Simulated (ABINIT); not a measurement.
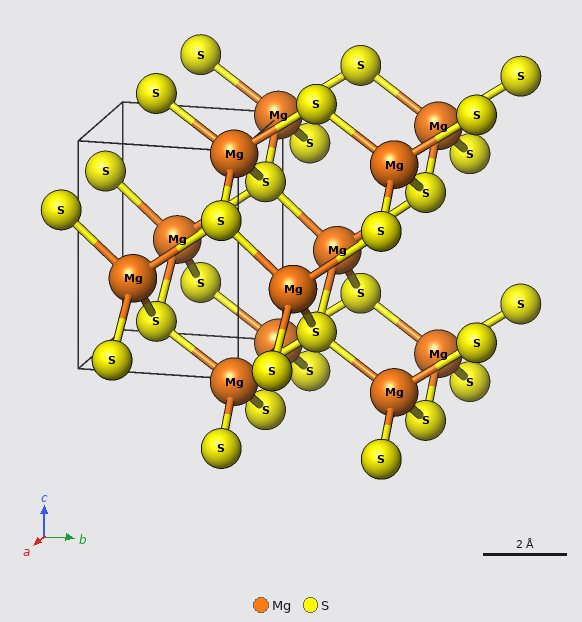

**Figure 1.** The structure as given in the input (ball-and-stick view of the cell of the calculation, repeated 2 × 2 × 1, seen slightly off an axis; bonded neighbours outside the cell are drawn too). Near neighbours in the crystal (not all of them lie inside the picture): Mg has 4 S at 2.13 to 2.74 Å; S has 4 Mg at 2.13 to 2.74 Å.

**Run report: MgS, berry calculation**

System: MgS (P1, 4 atoms in the cell).
Method: Kohn-Sham DFT of a periodic cell, PBEsol, PseudoDojo NC SR PBEsol v0.4 stringent (ABINIT 10.8.3).

The structure derives from a Materials Project entry.

Input
```
# Pseudopotentials
pp_dirpath "./"
pseudos "Mg.upf, S.upf"

# Structure
acell 3*1.0
rprim
     0.0000000000    -5.3538209727    -5.3538209727
     0.0000000000     5.3538209727    -5.3538209727
    10.7076419265     0.0000000000     0.0000000000
ntypat 2
znucl 12 16
natom 4
typat 1 1 2 2
chkprim 0
chksymtnons 0
tolsym 1.0e-6
xred
   0.4741500000   0.4722300000   0.4995950000
   0.0540010000  -0.0119820000  -0.0014050000
  -0.0163700000   0.4831510000   0.2276930000
   0.4862410000   0.0273400000   0.7809520000

# Plane-wave basis
ecut 42.0

# k points
kptopt 3
ngkpt 5 5 4
nshiftk 1
shiftk 0.0 0.0 0.0
istwfk *1

# Exchange and correlation
ixc -116133

# Bands and occupations
nband 16
occopt 1

# SCF cycle
nstep 75
diemac 6.0
tolvrs 1.0e-13

# Output
iomode 3
prteig 0
prtebands 0
prtwf 0
prtden 0

# Berry phase
berryopt -9
rfdir 1 1 1
```

Machine: 1 thread of Arm Neoverse V1, 24 GiB of memory available, shared host.

Launch command:
```bash
abinit run.abi > log 2>&1
```

The program's output
```
.Version 10.8.3 of ABINIT
 Symmetries : space group P1 (#  1); Bravais aP (primitive triclinic)
================================================================================
 Values of the parameters that define the memory need of the present run
     intxc =       0    ionmov =       0      iscf =       7    lmnmax =       6
     lnmax =       6     mgfft =      64  mpssoang =       3    mqgrid =    3124
     natom =       4  nloc_mem =       1    nspden =       1   nspinor =       1
    nsppol =       1      nsym =       1    n1xccc =    2501    ntypat =       2
    occopt =       1   xclevel =       2
       mpw =        8009          nfft =      147456          nkpt =         100
================================================================================
================================================================================

--------------------------------------------------------------------------------
------------- Echo of variables that govern the present computation ------------
--------------------------------------------------------------------------------
 -outvars: echo values of preprocessed input variables --------
            acell      1.0000000000E+00  1.0000000000E+00  1.0000000000E+00 Bohr
              amu      2.43050000E+01  3.20660000E+01
         berryopt          -9
          chkprim           0
      chksymtnons           0
           diemac      6.00000000E+00
             ecut      4.20000000E+01 Hartree
                       outvar_i_n : Printing only first  50 k-points.
              ixc     -116133
                       outvar_i_n : Printing only first  50 k-points.
           kptopt           3
         kptrlatt        5    0    0      0    5    0      0    0    4
          kptrlen      3.78572312E+01
            natom           4
            nband          16
            ngfft          48      48      64
             nkpt         100
            nstep          75
             nsym           1
           ntypat           2
           prtden           0
        prtebands           0
           prteig           0
            prtwf           0
            rprim      0.0000000000E+00 -5.3538209727E+00 -5.3538209727E+00
                       0.0000000000E+00  5.3538209727E+00 -5.3538209727E+00
                       1.0707641926E+01  0.0000000000E+00  0.0000000000E+00
          spgroup           1
           tolsym      1.00000000E-06
           tolvrs      1.00000000E-13
            typat      1  1  2  2
                       outvars : Printing only first  50 k-points.
           xangst      2.8308252158E+00 -5.4395904923E-03 -2.6812081511E+00
                      -7.9610673211E-03 -1.8693776013E-01 -1.1904487130E-01
                       1.2901632039E+00  1.4152029595E+00 -1.3224466092E+00
                       4.4250615278E+00 -1.3001216232E+00 -1.4550366274E+00
            xcart      5.3494843683E+00 -1.0279336268E-02 -5.0667490921E+00
                      -1.5044236907E-02 -3.5326116924E-01 -2.2496220345E-01
                       2.4380551132E+00  2.6743460061E+00 -2.4990619075E+00
                       8.3621543778E+00 -2.4568737982E+00 -2.7496207290E+00
             xred      4.7415000000E-01  4.7223000000E-01  4.9959500000E-01
                       5.4001000000E-02 -1.1982000000E-02 -1.4050000000E-03
                      -1.6370000000E-02  4.8315100000E-01  2.2769300000E-01
                       4.8624100000E-01  2.7340000000E-02  7.8095200000E-01
            znucl       12.00000   16.00000

================================================================================

 chkinp: Checking input parameters for consistency.

 chkint_prt: ERROR -
  The value of the input variable berryopt is -9, while it must be
  equal to one of the following: -3 -2 -1 0 1 2 3 4 6 7 14 16 17
  Action: you should change the input variable berryopt.

Checking consistency of input data against itself revealed some problem(s).
So, stopping. The details of the problem(s) are given in the error file or the standard output file (= "log" file).
In parallel, the details might not even be printed there. Then, try running in sequential to see the details.

--- !ERROR
message: |
    Checking consistency of input data against itself gave 1 inconsistency.
    The details of the problem can be FOUND ABOVE (or in output or log file).
    In parallel, the details might not even be printed there. Then, try running in sequential to see the details.
...
```

Outcome

| quantity | value |
| --- | --- |
| outcome | refused by the program |
| space group (tolerance 0.01 Å) | P1 (1) |

Diagnosis

Some settings of this run were drawn to be unusual or wrong (berryopt set to -9 (from -1)). The program refused the input: “The value of the input variable berryopt is -9, while it must be equal to one of the following: -3 -2 -1 0 1 2 3 4 6 7 14 16 17 Action: you should change the input variable berryopt.”

The ABINIT run behind this (4 atoms in its input) lasted 0.18 s of wall time on one thread of Arm Neoverse V1. The machine was shared with other jobs.
